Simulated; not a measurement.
Start from this file.

```cif
data_structure
_symmetry_space_group_name_H-M 'P 1'
_symmetry_Int_Tables_number 1
_cell_length_a 2.6060
_cell_length_b 2.6060
_cell_length_c 2.6060
_cell_angle_alpha 90.000
_cell_angle_beta 90.000
_cell_angle_gamma 90.000
_cell_volume 17.70
loop_
_atom_site_label
_atom_site_type_symbol
_atom_site_fract_x
_atom_site_fract_y
_atom_site_fract_z
_atom_site_occupancy
Be1 Be 0.00000 0.00000 0.00000 1
Co1 Co 0.50000 0.50000 0.50000 1
```

Before looking at a picture, describe the arrangement of atoms.

Answer. Formula: BeCo. The atoms follow space group Pm-3m (No. 221); the Bravais lattice is primitive cubic. The structure type is caesium chloride (CsCl, B2) type. Content of the cell: 1 Be, 1 Co (Z = 1). Each Be atom has eight Co in a cubic arrangement at 2.26 Å around it. Co is coordinated by eight Be in a cubic arrangement at 2.26 Å. Some metal-metal contacts may not be counted. The bonds build a three-dimensional framework.

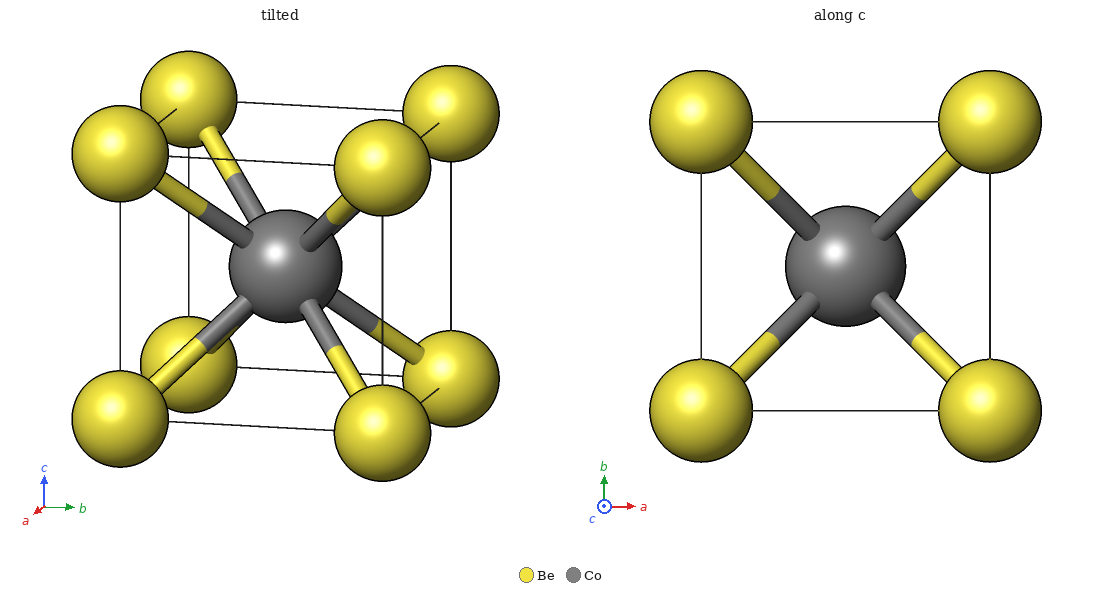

The image is a ball-and-stick drawing of a crystal, viewed slightly off an axis and along the c axis. The conventional unit cell is drawn as a box. Colours: beryllium yellow, cobalt grey.

Provenance: a structure as deposited in the Crystallography Open Database. Earlier steps of the study may have refined or changed the cell and positions. A calculation with the program used it as input.

The run behind this (4 atoms in its input) needed 17 s of wall time on 2 threads of Arm Neoverse V1, with a peak memory of 0.42 GiB. Command: `dft run input.yaml --threads 2 --pin off --max-ram 6144MiB --backend cpu --events-out ev --progress --plain --runs-dir out`. The host was shared, so the time is rough. The program was a development build.
